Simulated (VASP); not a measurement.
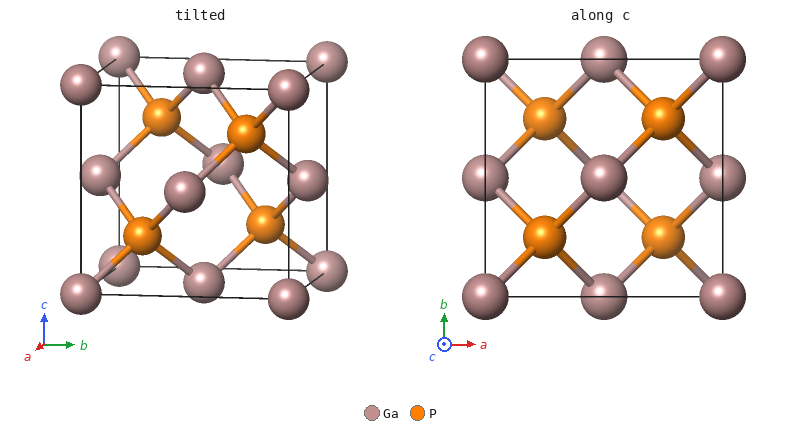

GaP, zinc blende type, space group F-43m (No. 216), a = 5.451 Å, b = 5.451 Å, c = 5.451 Å, α = 90.00°, β = 90.00°, γ = 90.00°. Ball-and-stick representation of a periodic structure, projected slightly off an axis and along the c axis. Lines trace the edges of the conventional unit cell. This one geometry was run with four functionals. The cell is a structure as deposited in the Crystallography Open Database.

Alike in all runs: VASP 6.6.1; cutoff 520 eV; k mesh 7 × 7 × 7 on the run's cell of 2 atoms; occupations fermi-dirac, width 0.02 eV; no spin polarisation; no spin-orbit coupling. LDA runs use LDA potentials, the others PBE ones.

| level | pressure (GPa) | gap (eV) |
| --- | --- | --- |
| PBEsol | -0.7 | 1.46 |
| PBE | ? | ? |
| LDA | -2.7 | 1.44 |
| r2SCAN | 0.0 | 1.85 |

Question: Fill in the row of PBE.

Answer: Pressure 2.4 GPa; gap 1.59 eV. That is the highest pressure of all.

Question: Order the levels by the equilibrium volume that these pressures point to, smallest first.

Answer: LDA (-2.7 GPa), PBEsol (-0.7 GPa), r2SCAN (0.0 GPa), PBE (2.4 GPa). A higher pressure at one volume points to a larger equilibrium volume, as long as the bulk moduli are alike; rows a few tenths of a GPa apart can't be told apart.

Gaps are the least found on the k-mesh, which misses some points of high symmetry; where the band edges lie there, the true gap is smaller, at times by an eV.

Caveat: rows whose functional differs from that of their potentials carry a shift in pressure and volume, which can reorder them; semilocal functionals give gaps below the measured ones.

Wall-clock times with 2 atoms in the input: LDA single point, 5.9 s; PBE single point, 6.2 s; PBEsol single point, 7.5 s; r2SCAN single point, 26 s. They ran on 4 MPI ranks of AMD EPYC 7R13 (Zen 3). Launch command: `mpirun -np 4 vasp_std > vasp.out`. The times give a sense of scale, and aren't a controlled comparison. The hosts were shared, so the times are rough.
